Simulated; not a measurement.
Single-point calculation, with input and output: SrHfO₃

- system: SrHfO₃ (Pm-3m, 5 atoms in the cell)
- method: DFT PBE, scalar-relativistic, plane waves, PAW, no spin polarisation

The structure derives from an entry of the Crystallography Open Database.

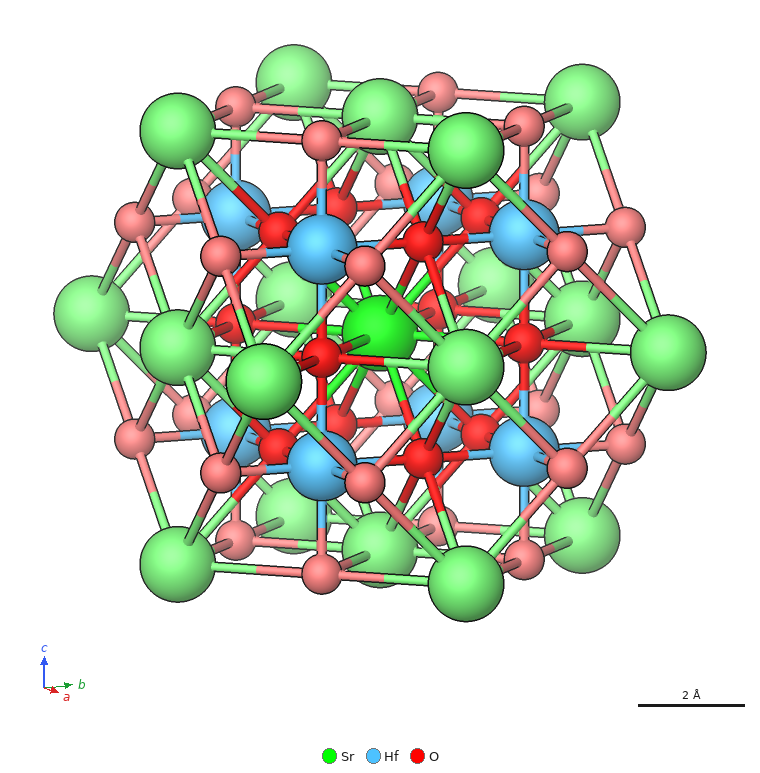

Fig. 1: The structure as given in the input (ball-and-stick view of the cell of the calculation, seen slightly off an axis; neighbours outside the cell are drawn fainter).

Key numbers:

| quantity | value |
| --- | --- |
| outcome | converged |
| space group (tolerance 0.01 Å) | Pm-3m (221) |
| electrons treated | 54 |
| free energy | −20976.9440 eV |
| Fermi energy | 12.502 eV |
| gap on the k-point mesh | 3.77 eV |
| gap on the band path | 3.77 eV |
| hardware | 1 thread of Intel Xeon @ 2.50GHz (Skylake/Cascade Lake), 192 GiB of memory available, shared host |
| wall time | 8.7 s |
| peak memory | 0.41 GiB |

Remarks:

Spin–orbit coupling is left out, which matters for Hf.

The input:
```yaml
crystal:
  lattice:
    - [4.1503266862, 0.0, 0.0]
    - [0.0, 4.1503266862, 0.0]
    - [0.0, 0.0, 4.1503266862]
  atoms:
    - { symbol: Sr, position: [0.5, 0.5, 0.5] }
    - { symbol: Hf, position: [0.0, 0.0, 0.0] }
    - { symbol: O, position: [0.5, 0.0, 0.0] }
    - { symbol: O, position: [0.0, 0.5, 0.0] }
    - { symbol: O, position: [0.0, 0.0, 0.5] }
basis:
  ecutwfc: 420
kpoints:
  mp_grid: { grid: [6, 6, 6] }
  band_path: { path: [VBM, CBM], npoints: 2 }
hamiltonian:
  xc: pbe
scf:
  occupations: { method: gaussian, width: 0.02 }
output:
  forces: false
  stress: false
  eigenvalues: true
checkpoint:
  read: start.run
  write: ck
  compress: false
  write_wavefunctions: false
  write_every: 100000
```

Launch command:
```bash
dft run input.yaml --threads 1 --pin off --max-ram 2560MiB --backend cpu --events-out ev --progress --plain --runs-dir out
```

Output:
```
Warning: checkpoint.read: basis.xc_grid differs: saved 2, current 1 (points along each axis for each point of the dense box; where the key is left out runs that use forces, runs that use the stress, dielectric runs by a finite field, finite-displacement phonons, runs of phonons.displacement_patterns under a GGA or a meta-GGA, phonons by method: dfpt, dielectric runs by the response, runs on support functions, runs on PAW files under a meta-GGA or a hybrid on one, runs at kind: all_electron or under a hybrid on a GGA, runs under a text's formulas of a gradient, and runs on PAW files that evaluate rPW86 or Becke's exchange or LYP's correlation can take a finer level, which can go by the root key accuracy; a number is taken as typed: the saved number, typed, holds this deck to the state's level, where the deck is accepted there); the SCF iterates at this deck's level from the saved density; a trajectory continued from that state goes on on another energy surface; basis.xc_grid: 2, typed and accepted, keeps it on the saved one
Engine: dft, x86_64-unknown-linux-gnu
Pseudopotentials: kind: paw
Pseudopotential: Sr, paw, valence charge 10, recommended cutoff 420 eV (normal), Sr.paw
Pseudopotential: Hf, paw, valence charge 26, recommended cutoff 420 eV (normal), Hf.paw
Pseudopotential: O, paw, valence charge 6, recommended cutoff 420 eV (normal), O.paw
Functional definition: PBE
  parameter kappa = 0.804
  parameter beta = 0.06672455060314922
  exchange = pbe_x(kappa = kappa, mu = beta*pi^2/3)
  correlation = pbe_c(beta = beta)
Crystal: 5 atoms, lattice volume = 71.490 Å³
Basis set: ecut = 420 eV, 1365 PW (Γ)
Bands: 33, of which v1, the nominal top of the filled ones, is band 27 counted from 1 (26 counted from 0)
Symmetry: 48 space group operations
Space group: Pm-3m (ITA 221), of the structure as read, at distance tolerance 4.2e-5 Å
k-points: 20 of 216
Non-local potential: Sr, projectors of the file, l = 0: 3, l = 1: 2, l = 2: 2
Non-local potential: Hf, projectors of the file, l = 0: 3, l = 1: 2, l = 2: 2, l = 3: 3
Non-local potential: O, projectors of the file, l = 0: 2, l = 1: 2, l = 2: 1
PAW form: soft (Blöchl's): semilocal exchange-correlation on the pseudo side does not see the compensation charge
PAW one-centre angular grid: Sr, 110 points (default); XC on 64 Gauss nodes
PAW one-centre angular grid: Hf, 590 points (default); XC on 64 Gauss nodes
PAW one-centre angular grid: O, 110 points (default); XC on 64 Gauss nodes
Initial density: read from a saved state, or passed on in memory by an earlier SCF of this step, an earlier step, the calling program or the single point that the run made first
Initial wavefunctions: pseudopotential atomic-orbital guess
Functional: x = pbe(κ = 0.804, μ = 0.2195149727645171), c = pbe(β = 0.06672455060314922)
iter 1 solved again at ethr=2.55e-6 eV; its pass at ethr=3.10e-3 eV (dr2=1.38e-3 eV) is discarded
SCF iter   1: F=—  HF=-20976.943978 eV  |F-HF|=—  |Δ(HF+E_count)|=         —  Δρ=1.38e-5  dr2=6.38e-8  ethr=2.55e-6  ⟨swp⟩=3.0  Hψ=4698  notcnv=0
eigensolver tolerance schedule: the retry pair's looser diagonalisation over-reported the residual by 21569.35 of it (diagonalisation noise at an unbounded share of the residual, at the tolerance the schedule requests for it); recorded, not acted on — ethr = c·dr2/N_el stays at c = 1.0e-1
preconditioner: auto → Resta (q_TF=auto, 2.604 Å⁻¹)  ε∞=4.3  [insulator: Δε(μ)=3.773 eV  Ē_g=17.017 eV  σ=0.020 eV  W_gap=1.00  n_scr=18 (ndim 8)  ℏωp=31.1 eV  f_vac=0.019  D(μ)=0.00/eV (n_scr^D=0)  ε∞_Penn≈4.3]
SCF iter   2: F=—  HF=-20976.943975 eV  |F-HF|=—  |Δ(HF+E_count)|=   2.44e-6  Δρ=8.09e-6  dr2=1.26e-8  ethr=1.18e-10  ⟨swp⟩=6.9  Hψ=2788  notcnv=0
SCF iter   3: F=-20976.943975 eV  HF=-20976.943975 eV  |F-HF|=1.60e-9  |Δ(HF+E_count)|=   4.51e-9  Δρ=4.05e-6  dr2=3.66e-9  ethr=2.34e-11  ⟨swp⟩=1.8  Hψ=1709  notcnv=0
SCF 1 converged in 3 iterations: F = -20976.943975 eV  dr2 = 3.66e-9
  greatest PAW one-centre occupation: 0.999 electrons in one spin orbital (limit 2), on the Hf atom at site 1 (counted from 0), in its partial waves of l = 0
NSCF: frozen V_eff on 20 k-points
NSCF: frozen V_eff on 20 k-points
NSCF: frozen V_eff on 20 k-points
NSCF: frozen V_eff on 20 k-points
NSCF: frozen V_eff on 3 k-points
NSCF: frozen V_eff on 6 k-points
NSCF: frozen V_eff on 6 k-points
NSCF: frozen V_eff on 6 k-points
NSCF: frozen V_eff on 6 k-points
NSCF: frozen V_eff on 3 k-points
NSCF: frozen V_eff on 3 k-points
SCF converged after 3 iterations
Free energy (F): -20976.943975 eV
Harris-Foulkes:  -20976.943975 eV  (|F-HF|=1.60e-9)
Internal energy: -20976.943975 eV  (E = F + TS)
E sigma→0 (E₀):  -20976.943975 eV
Fermi energy:    12.502270 eV
--- Per-component energies (eV) ---
  E_band       = -143.558089
  E_kinetic    = 1192.230195
  E_local      = -8332.360184  (includes V_loc(G=0)·N_el)
  E_nonlocal   = -896.917839
  E_hartree    = 3665.696408
  E_xc         = -696.371360
  E_vxc        = -712.786738  (∫ρ·V_xc dr)
  E_paw        = -10096.908972  (= ΣΔE_a)
  E_vpaw       = 1274.875368  (= ΣTr[D̂ρ^β])
  E_aug_tail   = 0.007497  (compensation charges beyond the density's cutoff)
  E_ewald      = -5812.319720
  E_smearing   = -0.000000  (= −TS)
  E_closure    = 0.000000  (closes the sum)
  Σ components = -20976.943975   (vs F -20976.943975, Δ=0.00e0)
--- Band table (eV; the first three rows and the last of 20) ---
  k-point 0: bands = ["-49.1672", "-22.7903", "-17.9828", "-17.9828", "-17.9828", "-6.2450", "-5.5829", "-5.5829", "-4.7416", "-4.7416", "-4.7416", "0.9724", "0.9724", "0.9724", "1.0093", "1.0093", "1.0093", "1.0110", "8.6180", "8.6180", "8.6180", "9.6866", "9.6866", "9.6866", "10.3857", "10.3857", "10.3857", "14.3889", "14.3889", "14.3889", "15.1092", "15.6405", "15.6405"]
  k-point 1: bands = ["-49.1671", "-22.7884", "-18.0173", "-17.9816", "-17.9816", "-6.2600", "-5.5772", "-5.4873", "-4.7372", "-4.7372", "-4.6047", "0.9734", "0.9734", "0.9918", "1.0088", "1.0108", "1.0116", "1.0116", "8.2474", "8.5859", "8.5859", "9.4298", "9.4298", "9.5131", "9.6212", "10.3038", "10.3038", "14.5012", "15.0052", "15.0052", "15.6731", "16.0081", "16.0201"]
  k-point 2: bands = ["-49.1668", "-22.7847", "-18.0850", "-17.9793", "-17.9793", "-6.3815", "-5.5658", "-5.1151", "-4.7284", "-4.7284", "-4.3912", "0.9748", "0.9748", "1.0077", "1.0104", "1.0167", "1.0167", "1.0443", "7.2126", "8.5457", "8.5457", "8.7473", "8.9497", "8.9497", "9.2065", "10.2133", "10.2133", "14.7661", "16.2832", "16.2832", "16.5800", "16.7883", "17.2328"]
  k-point 19: bands = ["-49.1655", "-22.7659", "-18.1115", "-18.1115", "-18.1115", "-4.8790", "-4.8790", "-4.8790", "-4.8605", "-4.8605", "-4.8605", "1.0091", "1.0272", "1.0272", "1.0272", "1.1005", "1.1005", "1.1005", "6.2174", "6.8218", "6.8218", "7.2297", "7.2297", "7.2297", "10.6156", "10.6156", "10.6156", "16.7585", "16.7585", "16.7585", "18.6386", "18.6386", "18.6386"]
```

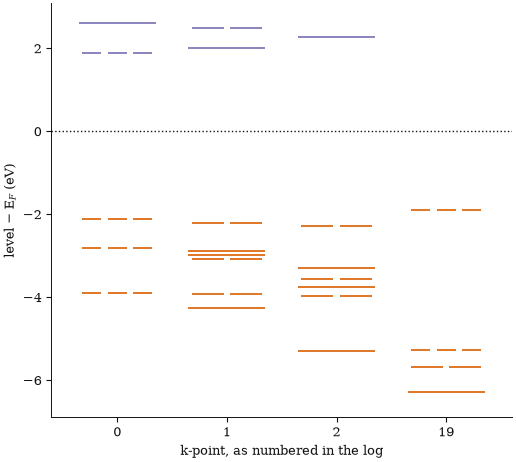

Fig. 2: Kohn–Sham levels near the Fermi level (dotted) at the few k-points that the log prints; levels within 0.02 eV of each other stand side by side. Among these points the highest filled and lowest empty levels are 3.77 eV apart, which is the gap on the mesh.
